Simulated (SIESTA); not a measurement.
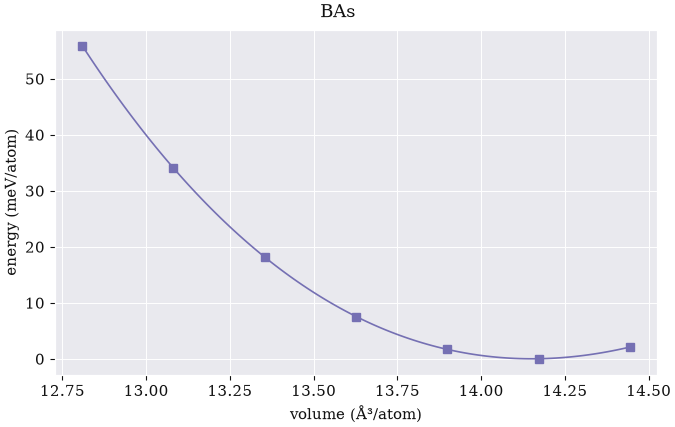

The figure shows the energy against volume for BAs, space group F-43m (No. 216).

Structure:
```
CELL_PARAMETERS angstrom
0.00000 2.38850 2.38850
2.38850 0.00000 2.38850
2.38850 2.38850 0.00000
ATOMIC_POSITIONS crystal
As 0.75000 0.75000 0.75000
B 0.00000 0.00000 0.00000
```

Calculation (SIESTA 5.4.2): DFT in numerical atomic orbitals with pseudopotentials, no spin polarisation; energies at scaled volumes of the given cell, shape and fractions fixed, counted from the fit's minimum, third-order Birch-Murnaghan fit. Level: PBE.

```tsv
setting	value
k mesh	10×10×10
occupations	Fermi–Dirac
smearing width	0.05 eV
potentials	PseudoDojo 0.4 standard, converted to PSML, two zetas on semicore shells
program settings	basis DZP, mesh cutoff 500 Ry
```

This calculation gives: equilibrium volume 14.15 Å³/atom and bulk modulus 115 GPa.

Now As is replaced by P on all its sites, which gives BP in the same structure. The second calculation uses k mesh 10×10×10. Predict the effect.

The equilibrium volume falls from 14.15 to 12.00 Å³/atom (−15 %) and the bulk modulus rises from 115 to 158 GPa (+37 %).

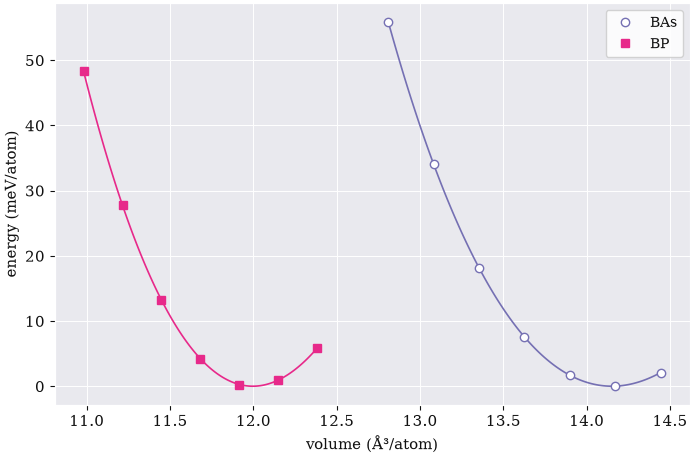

The two results together.

For both, limits of the calculation: mulliken charges of long orbitals.

V0 and the bulk modulus come from third-order Birch–Murnaghan fits.

Cost: of two timed runs behind this (PBE equation of state; inputs of 2 atoms), the shorter needed 4.8 min of wall time and the longer 7.7 min, on one thread of Arm Neoverse N1 or Intel Xeon Platinum 8488C (Sapphire Rapids). The hosts were shared, so the times are rough.
